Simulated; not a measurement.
# ZrN: what the fields show

Input

```
crystal:
  lattice:
    - [0.0, 2.4096859723, 2.4096859723]
    - [2.4096859723, 0.0, 2.4096859723]
    - [2.4096859723, 2.4096859723, 0.0]
  atoms:
    - { symbol: Zr, position: [0.5, 0.5, 0.5], spin: 0.38, spin_axis: [0.084, 0.081, -0.362] }
    - { symbol: "N", position: [0.0, 0.0, 0.0] }
hamiltonian:
  xc: rpbe
  pseudopotentials: { kind: paw }
magnetization:
  noncollinear: true
  spin_orbit: false
kpoints:
  mp_grid: { grid: [10, 10, 10] }
  band_path:
    path:
      - [[0.0, 0.0, 0.0], [0.5, 0.0, 0.5], [0.5, 0.25, 0.75], [0.375, 0.375, 0.75], [0.0, 0.0, 0.0], [0.5, 0.5, 0.5], [0.625, 0.25, 0.625], [0.5, 0.25, 0.75], [0.5, 0.5, 0.5], [0.375, 0.375, 0.75]]
      - [[0.625, 0.25, 0.625], [0.5, 0.0, 0.5]]
    npoints: 14
scf:
  occupations: { method: tetrahedron }
  n_extra_bands: 6
output:
  forces: true
  stress: true
  fatbands: true
  write_density: true
  write_potential: true
  elf: true
  volumetric_format: npy
```

Run with:

```sh
dft run input.yaml --threads 1 --pin off --max-ram 2560MiB --backend cpu --events-out ev --progress --plain --runs-dir out
```

Below, planes, directions and counts refer to the conventional cell (a = 4.82 Å, b = 4.82 Å, c = 4.82 Å, α = 90.00°, β = 90.00°, γ = 90.00°).

Space group Fm-3m; computed pressure about −23 GPa in this cell; the program warned that a starting moment wasn't kept.

Method: Kohn-Sham DFT of a periodic cell, RPBE, built-in PAW.

In a PAW calculation such maps are meaningful between the atoms, not at the nuclei.

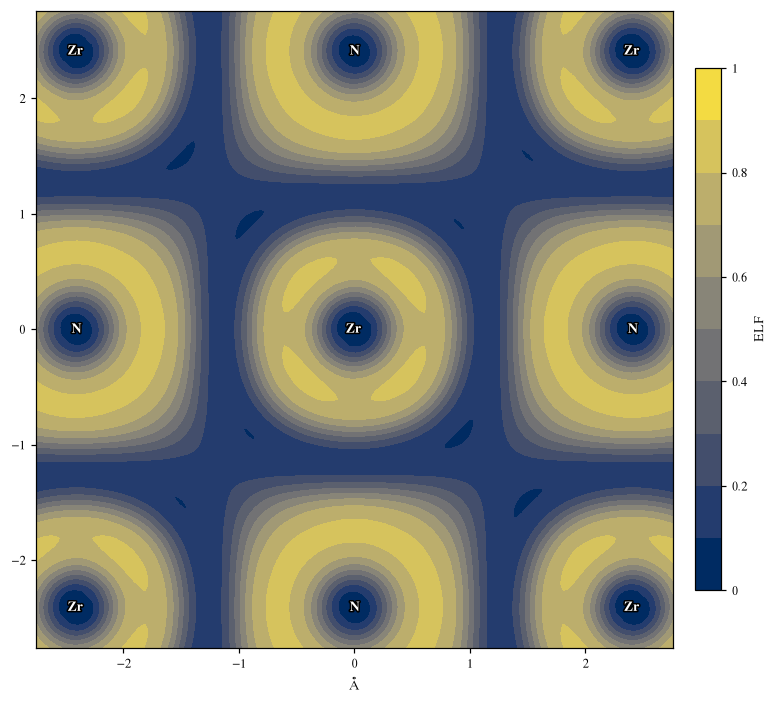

Figure 1. ELF on the (100) plane of the conventional cell.

> What does the map show?

- The section cuts through Zr and N sites.
- Zr–N (2.41 Å): the ELF peaks at about 0.80 in the valence shell of N, 0.7 Å from its nucleus, and is about 0.15 at the midpoint: no localised pair shows between them.
- The features right at Zr lie inside the PAW spheres, where the map follows smoothed inner orbitals and isn't to be read closely.

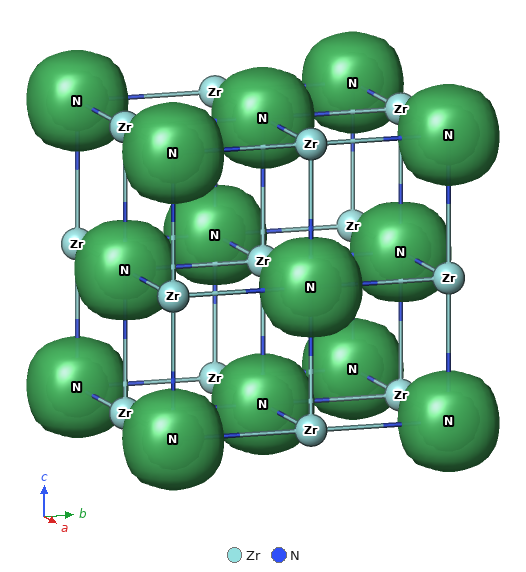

Figure 2. Isosurface of the electron localisation function at 0.75 (green), seen slightly off an axis. Only the valence region is drawn (cores and ρ < 0.01 e/Å³ removed). Sticks mark near contacts.

> Describe the localisation domains.

The ELF exceeds this value in four regions wrapped around N (the valence shell of each), counted in one cell of 8 atoms. Regions shared between cells count once.

Cost: the RPBE band structure behind this (2 atoms in its input) took 15 s on one thread of Arm Neoverse V2, with a peak memory of 0.38 GiB. The host was shared, and the program was a development build.
